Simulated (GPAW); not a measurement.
# CsPbCl3 (Pm-3m) in GPAW: a series of runs

One crystal, CsPbCl3, is run at these levels: PBEsol, PBE; tasks: relaxation of cell and atoms, single point.

All numbers are computed with GPAW 26.7.0; they aren't measurements. Logs are shortened: lines on timing, memory, paths and dates and some standing lists are left out, and cuts for length are marked. The log counts tension as positive stress, the text compression.

## 1. The crystal as given

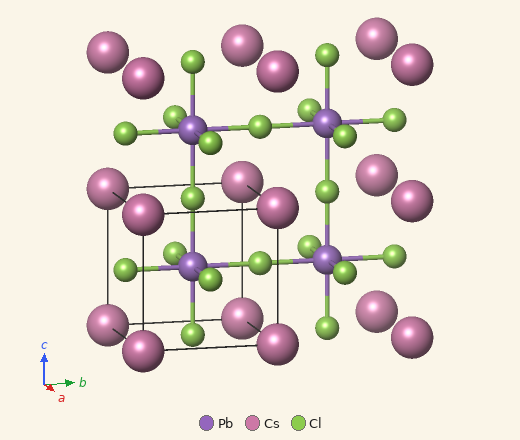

The structure, seen slightly off an axis (lead purple, caesium pink, chlorine green).

## 2. Relaxation of cell and atoms, PBEsol, target pressure 10 GPa, at which the enthalpy is minimised

run.py reads:

```python
from ase import Atoms
from ase.filters import FrechetCellFilter
from ase.io import write
from ase.optimize import BFGS
from ase.units import GPa
from gpaw import GPAW, PW, setup_paths

setup_paths.insert(0, '.')

atoms = Atoms(['Pb', 'Cs', 'Cl', 'Cl', 'Cl'],
              cell=[[5.605, 0.0, 0.0],
                    [0.0, 5.605, 0.0],
                    [0.0, 0.0, 5.605]],
              scaled_positions=[[0.5, 0.5, 0.5],
                                [0.0, 0.0, 0.0],
                                [0.5, 0.0, 0.5],
                                [0.0, 0.5, 0.5],
                                [0.5, 0.5, 0.0]],
              pbc=True)

calc = GPAW(mode=PW(600),
            xc='PBEsol',
            kpts={'size': (5, 5, 5), 'gamma': True},
            occupations={'name': 'fermi-dirac', 'width': 0.05},
            nbands=37,
            convergence={'density': 1e-05, 'forces': 0.0001},
            maxiter=150,
            txt='gpaw.txt')
atoms.calc = calc
opt = BFGS(FrechetCellFilter(atoms, scalar_pressure=10 * GPa), trajectory='relax.traj', logfile='-')
done = opt.run(fmax=0.02, steps=60)
calc.write('gs.gpw')
write('result.traj', atoms)
print('Converged:', done)
print('Cell:', atoms.cell.cellpar().round(4))
print('Volume:', round(atoms.get_volume(), 4))
print(atoms.get_scaled_positions().round(5))
```

Potentials or basis: PAW data sets generated in the run's folder for this functional, pw.

The run is started by

```sh
> gpaw-setup -f PBEsol Cl Cs Pb
> OMP_NUM_THREADS=1 python run.py
```

gpaw.txt:

```text
__  _  _
 | _ |_)|_||  |
 |__||  | ||/\| - 26.7.0

Input parameters:
  mode=PW(ecut=600.0),
  convergence={'density': 1e-05, 'forces': 0.0001},
  kpts=MonkhorstPack(size=(5, 5, 5), gamma=True),
  maxiter=150,
  nbands=37,
  occupations=Occupations(name='fermi-dirac', width=0.05),
  xc=XC(name='PBEsol')

Diagonalizing LCAO Hamiltonian
Converting LCAO to pw mode
    .-------------.
   /|             |
  / |             |
 *  |             |
 |  |             |
 | Cl    Pb       |
 |  |   Cl        |
 |  .-------------.
 | /     Cl      /
 |/             /
 Cs------------*

Atoms  # Å, Bohr magnetons
|   | symbol |        x |        y |        z |    initial magnetic moments |
|---|--------|----------|----------|----------|-----------------------------|
| 0 |     Pb | 2.802500 | 2.802500 | 2.802500 | ( 0.0000,  0.0000,  0.0000) |
| 1 |     Cs | 0.000000 | 0.000000 | 0.000000 | ( 0.0000,  0.0000,  0.0000) |
| 2 |     Cl | 2.802500 | 0.000000 | 2.802500 | ( 0.0000,  0.0000,  0.0000) |
| 3 |     Cl | 0.000000 | 2.802500 | 2.802500 | ( 0.0000,  0.0000,  0.0000) |
| 4 |     Cl | 2.802500 | 2.802500 | 0.000000 | ( 0.0000,  0.0000,  0.0000) |

Unit cell  # Å
| periodic |        x |        y |        z |  lengths |    angles |
|----------|----------|----------|----------|----------|-----------|
|      yes | 5.605000 | 0.000000 | 0.000000 | 5.605000 | 90.000000 |
|      yes | 0.000000 | 5.605000 | 0.000000 | 5.605000 | 90.000000 |
|      yes | 0.000000 | 0.000000 | 5.605000 | 5.605000 | 90.000000 |

Number of symmetries: 48
Symmetry operations  # r_c * U_cc + t_c -> r_c
|    | kind |            matrix            |
|----|------|------------------------------|
|  0 |  E   |  1, 0, 0,  0, 1, 0,  0, 0, 1 |
|  1 |  σ   |  1, 0, 0,  0, 1, 0,  0, 0,-1 |
|  2 |  σ   |  1, 0, 0,  0, 0, 1,  0, 1, 0 |
|  3 |  C4  |  1, 0, 0,  0, 0, 1,  0,-1, 0 |
|  4 |  C4  |  1, 0, 0,  0, 0,-1,  0, 1, 0 |
|  5 |  σ   |  1, 0, 0,  0, 0,-1,  0,-1, 0 |
|  6 |  σ   |  1, 0, 0,  0,-1, 0,  0, 0, 1 |
|  7 |  C2  |  1, 0, 0,  0,-1, 0,  0, 0,-1 |
|  8 |  σ   |  0, 1, 0,  1, 0, 0,  0, 0, 1 |
|  9 |  C2  |  0, 1, 0,  1, 0, 0,  0, 0,-1 |
| 10 |  C3  |  0, 1, 0,  0, 0, 1,  1, 0, 0 |
| 11 |  S6  |  0, 1, 0,  0, 0, 1, -1, 0, 0 |
| 12 |  S6  |  0, 1, 0,  0, 0,-1,  1, 0, 0 |
| 13 |  C3  |  0, 1, 0,  0, 0,-1, -1, 0, 0 |
[... 252 lines left out ...]
Stress tensor  # eV/Ang^3
|         x |         y |         z |
|-----------|-----------|-----------|
| -0.000099 |  0.000000 |  0.000000 |
|  0.000000 | -0.000099 |  0.000000 |
|  0.000000 |  0.000000 | -0.000099 |

Forces  # eV/Ang
|        x |        y |       z |
|----------|----------|---------|
| -0.00000 | -0.00000 | 0.00000 |  # Pb   0
|  0.00000 |  0.00000 | 0.00000 |  # Cs   1
|  0.00000 |  0.00000 | 0.00000 |  # Cl   2
|  0.00000 |  0.00000 | 0.00000 |  # Cl   3
|  0.00000 | -0.00000 | 0.00000 |  # Cl   4

Interpolating wave functions to new cell
    .-------------.
   /|             |
  / |             |
 *  |             |
 |  |             |
 | Cl    Pb       |
 |  |   Cl        |
 |  .-------------.
 | /     Cl      /
 |/             /
 Cs------------*

Atoms  # Å, Bohr magnetons
|   | symbol |        x |        y |        z |    initial magnetic moments |
|---|--------|----------|----------|----------|-----------------------------|
| 0 |     Pb | 2.784982 | 2.784982 | 2.784982 | ( 0.0000,  0.0000,  0.0000) |
| 1 |     Cs | 0.000000 | 0.000000 | 0.000000 | ( 0.0000,  0.0000,  0.0000) |
| 2 |     Cl | 2.784982 | 0.000000 | 2.784982 | ( 0.0000,  0.0000,  0.0000) |
| 3 |     Cl | 0.000000 | 2.784982 | 2.784982 | ( 0.0000,  0.0000,  0.0000) |
| 4 |     Cl | 2.784982 | 2.784982 | 0.000000 | ( 0.0000,  0.0000,  0.0000) |

Unit cell  # Å
| periodic |        x |        y |        z |  lengths |    angles |
|----------|----------|----------|----------|----------|-----------|
|      yes | 5.569965 | 0.000000 | 0.000000 | 5.569965 | 90.000000 |
|      yes | 0.000000 | 5.569965 | 0.000000 | 5.569965 | 90.000000 |
|      yes | 0.000000 | 0.000000 | 5.569965 | 5.569965 | 90.000000 |

Number of symmetries: 48
Symmetry operations  # r_c * U_cc + t_c -> r_c
|    | kind |            matrix            |
|----|------|------------------------------|
|  0 |  E   |  1, 0, 0,  0, 1, 0,  0, 0, 1 |
|  1 |  σ   |  1, 0, 0,  0, 1, 0,  0, 0,-1 |
|  2 |  σ   |  1, 0, 0,  0, 0, 1,  0, 1, 0 |
|  3 |  C4  |  1, 0, 0,  0, 0, 1,  0,-1, 0 |
|  4 |  C4  |  1, 0, 0,  0, 0,-1,  0, 1, 0 |
|  5 |  σ   |  1, 0, 0,  0, 0,-1,  0,-1, 0 |
|  6 |  σ   |  1, 0, 0,  0,-1, 0,  0, 0, 1 |
|  7 |  C2  |  1, 0, 0,  0,-1, 0,  0, 0,-1 |
|  8 |  σ   |  0, 1, 0,  1, 0, 0,  0, 0, 1 |
|  9 |  C2  |  0, 1, 0,  1, 0, 0,  0, 0,-1 |
| 10 |  C3  |  0, 1, 0,  0, 0, 1,  1, 0, 0 |
| 11 |  S6  |  0, 1, 0,  0, 0, 1, -1, 0, 0 |
| 12 |  S6  |  0, 1, 0,  0, 0,-1,  1, 0, 0 |
| 13 |  C3  |  0, 1, 0,  0, 0,-1, -1, 0, 0 |
[... 269 lines left out ...]
         Cl    Pb
             Cl

               Cl
       Cs

Atoms  # Å, Bohr magnetons
|   | symbol |         x |         y |         z |    initial magnetic moments |
|---|--------|-----------|-----------|-----------|-----------------------------|
| 0 |     Pb |  2.675782 |  2.675782 |  2.675782 | ( 0.0000,  0.0000,  0.0000) |
| 1 |     Cs |  0.000000 |  0.000000 | -0.000000 | ( 0.0000,  0.0000,  0.0000) |
| 2 |     Cl |  2.675782 | -0.000000 |  2.675782 | ( 0.0000,  0.0000,  0.0000) |
| 3 |     Cl | -0.000000 |  2.675782 |  2.675782 | ( 0.0000,  0.0000,  0.0000) |
| 4 |     Cl |  2.675782 |  2.675782 | -0.000000 | ( 0.0000,  0.0000,  0.0000) |

Unit cell  # Å
| periodic |         x |         y |        z |  lengths |    angles |
|----------|-----------|-----------|----------|----------|-----------|
|      yes |  5.351563 | -0.000000 | 0.000000 | 5.351563 | 90.000000 |
|      yes | -0.000000 |  5.351563 | 0.000000 | 5.351563 | 90.000000 |
|      yes |  0.000000 | -0.000000 | 5.351563 | 5.351563 | 90.000000 |
[... 289 lines left out ...]
         Cl    Pb
             Cl

               Cl
       Cs

Atoms  # Å, Bohr magnetons
|   | symbol |        x |         y |         z |    initial magnetic moments |
|---|--------|----------|-----------|-----------|-----------------------------|
| 0 |     Pb | 2.578599 |  2.578599 |  2.578599 | ( 0.0000,  0.0000,  0.0000) |
| 1 |     Cs | 0.000000 |  0.000000 | -0.000000 | ( 0.0000,  0.0000,  0.0000) |
| 2 |     Cl | 2.578599 | -0.000000 |  2.578599 | ( 0.0000,  0.0000,  0.0000) |
| 3 |     Cl | 0.000000 |  2.578599 |  2.578599 | ( 0.0000,  0.0000,  0.0000) |
| 4 |     Cl | 2.578599 |  2.578599 |  0.000000 | ( 0.0000,  0.0000,  0.0000) |

Unit cell  # Å
| periodic |         x |         y |        z |  lengths |    angles |
|----------|-----------|-----------|----------|----------|-----------|
|      yes |  5.157198 | -0.000000 | 0.000000 | 5.157198 | 90.000000 |
|      yes |  0.000000 |  5.157198 | 0.000000 | 5.157198 | 90.000000 |
|      yes | -0.000000 | -0.000000 | 5.157198 | 5.157198 | 90.000000 |
[... 289 lines left out ...]
         Cl    Pb
             Cl

               Cl
       Cs

Atoms  # Å, Bohr magnetons
|   | symbol |        x |         y |         z |    initial magnetic moments |
|---|--------|----------|-----------|-----------|-----------------------------|
| 0 |     Pb | 2.595749 |  2.595749 |  2.595749 | ( 0.0000,  0.0000,  0.0000) |
| 1 |     Cs | 0.000000 |  0.000000 | -0.000000 | ( 0.0000,  0.0000,  0.0000) |
| 2 |     Cl | 2.595749 | -0.000000 |  2.595749 | ( 0.0000,  0.0000,  0.0000) |
| 3 |     Cl | 0.000000 |  2.595749 |  2.595749 | ( 0.0000,  0.0000,  0.0000) |
| 4 |     Cl | 2.595749 |  2.595749 |  0.000000 | ( 0.0000,  0.0000,  0.0000) |

Unit cell  # Å
| periodic |         x |         y |        z |  lengths |    angles |
|----------|-----------|-----------|----------|----------|-----------|
|      yes |  5.191499 | -0.000000 | 0.000000 | 5.191499 | 90.000000 |
|      yes |  0.000000 |  5.191499 | 0.000000 | 5.191499 | 90.000000 |
|      yes | -0.000000 |  0.000000 | 5.191499 | 5.191499 | 90.000000 |
[... 277 lines left out ...]
Forces  # eV/Ang
|        x |        y |        z |
|----------|----------|----------|
|  0.00000 |  0.00000 |  0.00000 |  # Pb   0
|  0.00000 |  0.00000 |  0.00000 |  # Cs   1
| -0.00000 |  0.00000 | -0.00000 |  # Cl   2
|  0.00000 | -0.00000 | -0.00000 |  # Cl   3
|  0.00000 | -0.00000 |  0.00000 |  # Cl   4

# Writing to gs.gpw (mode='')
```

Run time: 3 min. Hardware: 1 thread of Arm Neoverse V1, shared host; peak memory 0.28 GiB.

What came out:

```yaml
Free_energy: -17.6056 eV
Relaxed_volume: 27.98 Å³/atom
Relaxed_cell: a = 5.191 Å, b = 5.191 Å, c = 5.191 Å, α = 90.00°, β = 90.00°, γ = 90.00°
Space_group_after_relaxing: Pm-3m (No. 221)
Energy_change_on_relaxing_the_enthalpy_is_what_falls: +184.2 meV/atom
Ionic_steps: 5
Pressure_after_relaxing: 9.9 GPa
Band_gap_on_the_k_mesh: 2.15 eV, direct
```

The path:
```csv
step,energy change (eV),largest force (eV/Å),pressure (GPa),volume (Å³)
1,0.0000,0.0000,0.02,176.09
2,0.0066,0.0000,0.51,172.81
3,0.3153,0.0000,4.86,153.26
4,1.1043,0.0000,11.25,137.16
5,0.9212,0.0000,9.90,139.92
```

Final structure:
```cif
data_structure
_symmetry_space_group_name_H-M 'P 1'
_symmetry_Int_Tables_number 1
_cell_length_a 5.1915
_cell_length_b 5.1915
_cell_length_c 5.1915
_cell_angle_alpha 90.000
_cell_angle_beta 90.000
_cell_angle_gamma 90.000
_cell_volume 139.92
loop_
_atom_site_label
_atom_site_type_symbol
_atom_site_fract_x
_atom_site_fract_y
_atom_site_fract_z
_atom_site_occupancy
Pb1 Pb 0.50000 0.50000 0.50000 1
Cs1 Cs 0.00000 0.00000 0.00000 1
Cl1 Cl 0.50000 0.00000 0.50000 1
Cl2 Cl 0.00000 0.50000 0.50000 1
Cl3 Cl 0.50000 0.50000 0.00000 1
```

Levels at points of the mesh, in eV from the valence-band top:
```tsv
k point	band 19	band 20	band 21	band 22	band 23	band 24	band 25	band 26
(0.00, 0.00, 0.00)	-3.72	-3.44	-3.44	-3.44	2.87	3.21	3.21	4.24
```

Caveat: the grids may change between steps; the volume moved by over 15 % within the run, which can make the end points rough; spin-orbit coupling is left out, which moves the levels of the heavy elements; an odd mesh through Γ misses points on the zone boundary, where band edges often lie. Zero-point motion and thermal expansion aren't in these numbers.

## 3. Relaxation of cell and atoms, PBEsol, target pressure 20 GPa, at which the enthalpy is minimised

run.py, as its differences from that of step 2:

```diff
@@ -29,3 +29,3 @@
 atoms.calc = calc
-opt = BFGS(FrechetCellFilter(atoms, scalar_pressure=10 * GPa), trajectory='relax.traj', logfile='-')
+opt = BFGS(FrechetCellFilter(atoms, scalar_pressure=20 * GPa), trajectory='relax.traj', logfile='-')
 done = opt.run(fmax=0.02, steps=60)
```

Potentials or basis: PAW data sets generated in the run's folder for this functional, pw.

The run is started by

```sh
> gpaw-setup -f PBEsol Cl Cs Pb
> OMP_NUM_THREADS=1 python run.py
```

It took 3.5 min on 1 thread of Arm Neoverse V1, shared host; peak memory 0.28 GiB.

It converged, with:

```yaml
Free_energy: -16.1477 eV
Relaxed_volume: 24.77 Å³/atom
Relaxed_cell: a = 4.985 Å, b = 4.985 Å, c = 4.985 Å, α = 90.00°, β = 90.00°, γ = 90.00°
Space_group_after_relaxing: Pm-3m (No. 221)
Energy_change_on_relaxing_the_enthalpy_is_what_falls: +475.8 meV/atom
Ionic_steps: 6
Pressure_after_relaxing: 19.9 GPa
Band_gap_on_the_k_mesh: 1.77 eV, direct
```

Step by step:
```csv
step,energy change (eV),largest force (eV/Å),pressure (GPa),volume (Å³)
1,0.0000,0.0000,0.02,176.09
2,0.0237,0.0000,1.06,169.58
3,0.4115,0.0000,5.76,150.40
4,1.3948,0.0000,13.32,133.40
5,2.5585,0.0000,21.11,122.46
6,2.3791,0.0000,19.94,123.86
```

Final structure:
```
CELL_PARAMETERS angstrom
4.98475 0.00000 0.00000
0.00000 4.98475 0.00000
0.00000 0.00000 4.98475
ATOMIC_POSITIONS crystal
Pb 0.50000 0.50000 0.50000
Cs 0.00000 0.00000 0.00000
Cl 0.50000 0.00000 0.50000
Cl 0.00000 0.50000 0.50000
Cl 0.50000 0.50000 0.00000
```

Levels at points of the mesh, in eV from the valence-band top:
| k point | band 20 | band 21 | band 22 | band 23 | band 24 | band 25 |
| --- | --- | --- | --- | --- | --- | --- |
| (0.00, 0.00, 0.00) | -4.23 | -4.23 | -4.23 | 2.29 | 2.29 | 2.45 |

Caveat: the grids may change between steps; the volume moved by over 15 % within the run, which can make the end points rough; spin-orbit coupling is left out, which moves the levels of the heavy elements; an odd mesh through Γ misses points on the zone boundary, where band edges often lie. Zero-point motion and thermal expansion aren't in these numbers.

## 4. Relaxation of cell and atoms, PBEsol, target pressure 30 GPa, at which the enthalpy is minimised

run.py, as its differences from that of step 3:

```diff
@@ -29,3 +29,3 @@
 atoms.calc = calc
-opt = BFGS(FrechetCellFilter(atoms, scalar_pressure=20 * GPa), trajectory='relax.traj', logfile='-')
+opt = BFGS(FrechetCellFilter(atoms, scalar_pressure=30 * GPa), trajectory='relax.traj', logfile='-')
 done = opt.run(fmax=0.02, steps=60)
```

The run is started by

```sh
> gpaw-setup -f PBEsol Cl Cs Pb
> OMP_NUM_THREADS=1 python run.py
```

Run time: 3.9 min. Hardware: 1 thread of Arm Neoverse V1, shared host; peak memory 0.28 GiB.

The run converged. Its results:

```
Free energy                                            : -14.5796 eV
Relaxed volume                                         : 22.74 Å³/atom
Relaxed cell                                           : a = 4.845 Å, b = 4.845 Å, c = 4.845 Å, α = 90.00°, β = 90.00°, γ = 90.00°
Space group after relaxing                             : Pm-3m (No. 221)
Energy change on relaxing (the enthalpy is what falls) : +789.4 meV/atom
Ionic steps                                            : 7
Pressure after relaxing                                : 30.0 GPa
Band gap on the k mesh                                 : 1.54 eV, direct
```

The path:
| step | energy change (eV) | largest force (eV/Å) | pressure (GPa) | volume (Å³) |
| --- | --- | --- | --- | --- |
| 1 | 0.0000 | 0.0000 | 0.02 | 176.09 |
| 2 | 0.0517 | 0.0000 | 1.65 | 166.42 |
| 3 | 0.5219 | 0.0000 | 6.73 | 147.60 |
| 4 | 1.6148 | 0.0000 | 14.84 | 130.91 |
| 5 | 3.5180 | 0.0000 | 27.27 | 116.10 |
| 6 | 3.9889 | 0.0000 | 30.26 | 113.49 |
| 7 | 3.9472 | 0.0000 | 30.00 | 113.71 |

Final structure:
```
Pb Cs Cl
1.0
     4.84469    0.00000    0.00000
     0.00000    4.84469    0.00000
     0.00000    0.00000    4.84469
Pb Cs Cl
1 1 3
Direct
  0.50000 0.50000 0.50000
  0.00000 0.00000 0.00000
  0.50000 0.00000 0.50000
  0.00000 0.50000 0.50000
  0.50000 0.50000 0.00000
```

Levels at points of the mesh, in eV from the valence-band top:
```
           k point  band 19  band 20  band 21  band 22  band 23  band 24  band 25  band 26
(0.00, 0.00, 0.00)    -5.29    -4.72    -4.72    -4.72     1.67     1.67     2.26     2.85
```

Caveat: the grids may change between steps; the volume moved by over 15 % within the run, which can make the end points rough; spin-orbit coupling is left out, which moves the levels of the heavy elements; an odd mesh through Γ misses points on the zone boundary, where band edges often lie.

(Part 1 of 2 ends here.)
